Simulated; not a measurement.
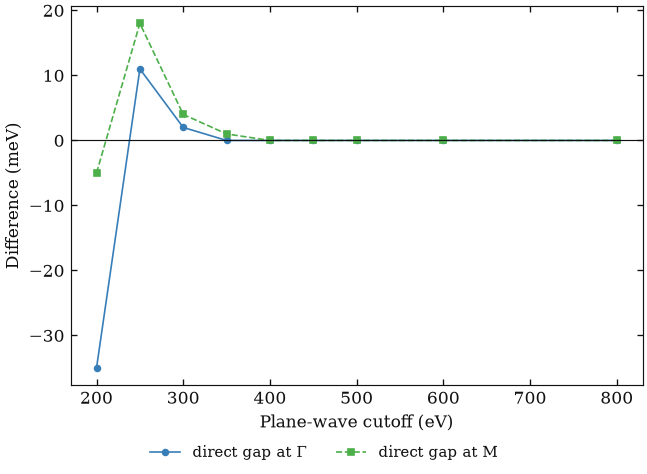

Gaps of wurtzite CdSe, space group P6_3mc, 4 atoms in the cell (a = 4.300 Å, c = 7.020 Å (hexagonal axes)) as the plane-wave cutoff is raised, all else fixed. The plot shows differences from the last run. Method: LDA, built-in PAW, no spin polarisation, no spin-orbit coupling, 6×6×3 k mesh, Fermi-Dirac smearing of 0.1 eV.

> Which plane-wave cutoff is enough for 10 meV?

The direct gap at Γ starts −35 meV from the last run and stays within 10 meV of it from 300 eV on. The direct gap at M starts −5 meV from the last run and stays within 10 meV of it from 300 eV on. The approach isn't monotonic.

| plane-wave cutoff | direct gap at Γ (eV) | direct gap at M (eV) |
| --- | --- | --- |
| 200 eV | 0.394 | 3.881 |
| 250 eV | 0.440 | 3.904 |
| 300 eV | 0.431 | 3.890 |
| 350 eV | 0.429 | 3.887 |
| 400 eV | 0.429 | 3.886 |
| 450 eV | 0.429 | 3.886 |
| 500 eV | 0.429 | 3.886 |
| 600 eV | 0.429 | 3.886 |
| 800 eV | 0.429 | 3.886 |

Spin-orbit coupling is left out, which matters for Se. The PAW data sets were made with another functional. LDA, GGA and most meta-GGA functionals understate gaps.

Timing: 9 timed runs behind this needed 2.1 to 7.2 s of wall time each (median 3.9 s), on 2 threads of Intel Xeon at 2.5 GHz (Skylake/Cascade Lake). Launch command: `dft run input.yaml --threads 2 --pin off --max-ram 5632MiB --backend cpu --events-out ev --progress --plain --runs-dir out`. The hosts were shared with other jobs. The program was a development build.
